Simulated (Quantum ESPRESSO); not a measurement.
## ZrSe2: 7 runs along one coordinate

System: ZrSe2 (3 atoms in the cell).
Method: Kohn-Sham DFT of a periodic cell, PBE, SSSP 1.3 efficiency PBE, no spin polarisation (Quantum ESPRESSO 7.5).

The 7 runs differ only in the geometry, by an even scaling of the cell at fixed fractional positions. The structure derives from an entry of the Crystallography Open Database.

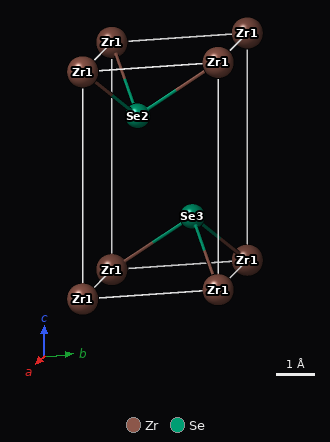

Figure 1. The structure of run 4 (ball-and-stick view of the cell of the calculation, seen slightly off an axis; atoms are numbered from 1 in the order of the input).

## Input file of run 4
```
&CONTROL
  calculation = 'scf'
  prefix = 'pwscf'
  outdir = './tmp'
  pseudo_dir = './pseudo'
  tprnfor = .true.
  tstress = .true.
  disk_io = 'low'
/
&SYSTEM
  ibrav = 0
  nat = 3
  ntyp = 2
  ecutwfc = 55
  ecutrho = 440
  nbnd = 19
  occupations = 'smearing'
  smearing = 'fd'
  degauss = 0.00367493
/
&ELECTRONS
  conv_thr = 6d-10
  electron_maxstep = 120
  mixing_beta = 0.5
/
ATOMIC_SPECIES
Zr    91.2240 Zr_pbe_v1.uspp.F.UPF
Se    78.9710 Se_pbe_v1.uspp.F.UPF
CELL_PARAMETERS angstrom
   3.7980000000    0.0000000000    0.0000000000
  -1.8990000000    3.2891644836    0.0000000000
   0.0000000000    0.0000000000    6.1920000000
ATOMIC_POSITIONS crystal
Zr     0.0000000000    0.0000000000    0.0000000000
Se     0.6666666667    0.3333333333    0.7500000000
Se     0.3333333333    0.6666666667    0.2500000000
K_POINTS automatic
8 8 5 0 0 0
```

## File pp_density.in of run 4
```
&INPUTPP
  prefix = 'pwscf'
  outdir = './tmp'
  filplot = 'density.dat'
  plot_num = 0
/
&PLOT
  nfile = 1
  filepp(1) = 'density.dat'
  iflag = 3
  output_format = 6
  fileout = 'density.cube'
/
```

## File pp_potential.in of run 4
```
&INPUTPP
  prefix = 'pwscf'
  outdir = './tmp'
  filplot = 'potential.dat'
  plot_num = 11
/
&PLOT
  nfile = 1
  filepp(1) = 'potential.dat'
  iflag = 3
  output_format = 6
  fileout = 'potential.cube'
/
```

Command:
```bash
OMP_NUM_THREADS=1 pw.x -in pw.in > pw.out
OMP_NUM_THREADS=1 pp.x -in pp_density.in > pp_density.out
OMP_NUM_THREADS=1 pp.x -in pp_potential.in > pp_potential.out
```

Run 5 has the same physical settings and fractional positions; its lattice vectors (Å) are:
```
   3.823153    0.000000    0.000000
  -1.911577    3.310948    0.000000
   0.000000    0.000000    6.233008
```

## Results, with one run withheld

| run | volume per atom (Å³) | free energy per atom, from the lowest run given (meV) | pressure (GPa) | gap on the mesh (eV) |
| --- | --- | --- | --- | --- |
| 1 | 24.237 | 47.33 | 7.68 | 0.33 |
| 2 | 24.753 | 26.04 | 5.56 | 0.36 |
| 3 | 25.268 | 11.25 | 3.64 | 0.39 |
| 4 | 25.784 | 2.34 | 1.90 | 0.41 |
| 5 | 26.300 | ? | ? | ? |
| 6 | 26.815 | 0.00 | −1.10 | 0.45 |
| 7 | 27.331 | 5.60 | −2.39 | 0.47 |

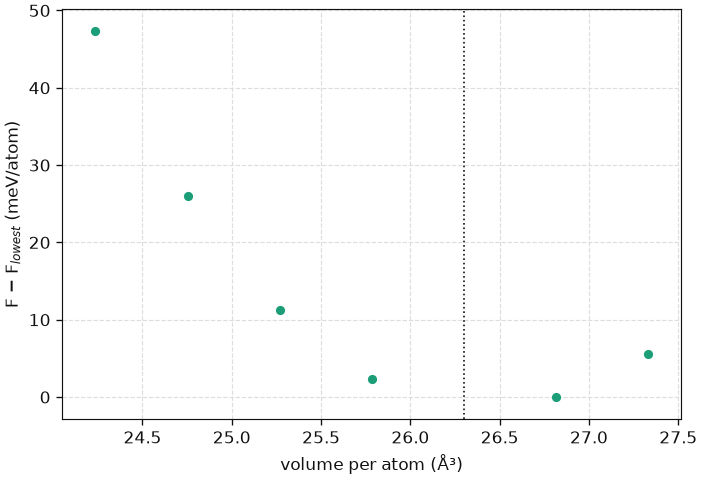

Figure 2. Free energy per atom of the runs given; the dotted line marks run 5.

What should run 5 give?

A cubic polynomial in V^(−2/3) (the Birch–Murnaghan form), fitted to the 6 runs given, misses them by at most 0.01 meV per atom. With x = V^(−2/3) − 0.11495 Å⁻², it reads F = 3.9953 + 4847.1 x + 1.096e+06 x² + 2.8615e+05 x³ (meV per atom). At run 5 it gives −1.24 meV per atom, and the run itself gives −1.24. The slope of the fit gives a pressure −dF/dV of 0.34 GPa there, and the run prints 0.32 GPa. The fit has its minimum at 26.418 Å³ per atom, where V d²F/dV² gives 75 GPa. Cell shape and fractional positions are held, so this is the stiffness under even scaling; the relaxed bulk modulus wasn't computed and can be far lower in a crystal of layers, chains or molecules like this one. The gap on the mesh goes, without turning, from 0.33 eV in run 1 to 0.47 eV in run 7; run 5 has 0.43 eV. These are gaps of this functional on this mesh, which can miss the band edges; they aren't the measured gap.

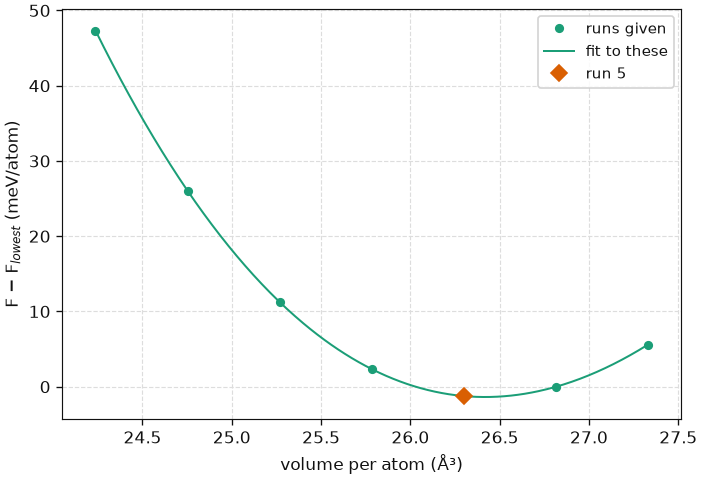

Figure 3. The fit and the withheld run.

## Some lines of the output (run 5)
```
[...]
     total energy              =    -186.62379448 Ry
     total energy              =    -186.63480306 Ry
     total energy              =    -186.65296355 Ry
     total energy              =    -186.65580681 Ry
     total energy              =    -186.65587989 Ry
     total energy              =    -186.65591503 Ry
     total energy              =    -186.65591666 Ry
     total energy              =    -186.65591670 Ry
     total energy              =    -186.65591671 Ry
     the Fermi energy is     7.2180 ev
!    total energy              =    -186.65591671 Ry
     The total energy is F=E-TS. E is the sum of the following terms:
     Computing stress (Cartesian axis) and pressure
          total   stress  (Ry/bohr**3)                   (kbar)     P=        3.25
```

Notes on the run: negative rho.

Time and hardware: 7 timed runs behind this (PBE single point; inputs of 3 atoms) needed 46 to 54 s of wall time each (median 51 s), on one thread of Intel Xeon Platinum 8375C (Ice Lake). The hosts were shared with other jobs.
